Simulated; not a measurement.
System: CuAu (space group P4/mmm).

Method: plane-wave DFT, no spin polarisation; energies at scaled volumes of the given cell, shape and fractions fixed, counted from the fit's minimum, third-order Birch-Murnaghan fit. All runs: no spin polarisation.

occupations Fermi–Dirac; smearing width 0.05 eV; potentials built-in PAW.

Settings that differ: r2SCAN: density cutoff 2000 eV, wave cutoff 500 eV, k mesh 9×9×7; PBE: density cutoff 1680 eV, wave cutoff 420 eV, k mesh 9×9×7; HSE06: density cutoff 1680 eV, wave cutoff 420 eV, k mesh 6×6×4; LDA: density cutoff 1680 eV, wave cutoff 420 eV, k mesh 9×9×7.

What does the calculation give for the pressure against volume, with one curve for each functional? The cases: r2SCAN; PBE; HSE06; LDA.

The fitted equilibrium volumes, smallest first, are LDA 13.779, r2SCAN 14.520, HSE06 14.834, PBE 14.990 Å³/atom. The fitted bulk moduli, smallest first, are HSE06 136.2, PBE 142.1, r2SCAN 159.5, LDA 194.2 GPa. For r2SCAN, the pressure falls from 11.19 GPa at volume 13.68 Å³/atom to −8.16 GPa at 15.43 Å³/atom, and changes sign near 14.52 Å³/atom. For PBE, the pressure falls from 16.70 GPa at volume 13.68 Å³/atom to −3.78 GPa at 15.43 Å³/atom, and changes sign near 14.99 Å³/atom. For HSE06, the pressure falls from 13.73 GPa at volume 13.68 Å³/atom to −4.83 GPa at 15.43 Å³/atom, and changes sign near 14.83 Å³/atom.

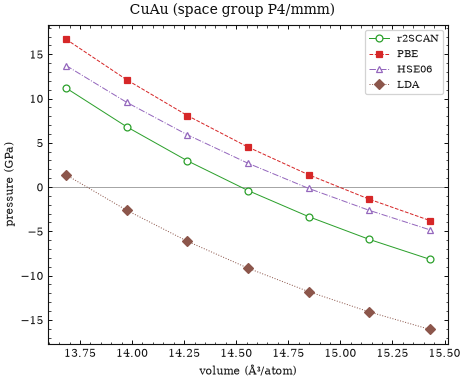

Note: coarse k mesh (HSE06); spin-orbit coupling left out, heavy elements; the atomic fractions, and in a volume scan the shape, are frozen while scaling, which makes layered, chain and framework solids too stiff.

Timing: 32 timed runs behind this (inputs of 2 atoms) took 0.93 s to 3 min of wall time each (median 3 s), on 2 threads of various AMD EPYC and Arm Neoverse processors, plus one NVIDIA H100 GPU for 7 of the runs. Of these: PBE single point (7 runs), 0.93 to 1.3 s each on 2 threads; HSE06 equation of state, 3 min on 2 threads. The times give a sense of scale, and aren't a controlled comparison. The hosts were shared with other jobs. The program was a development build.
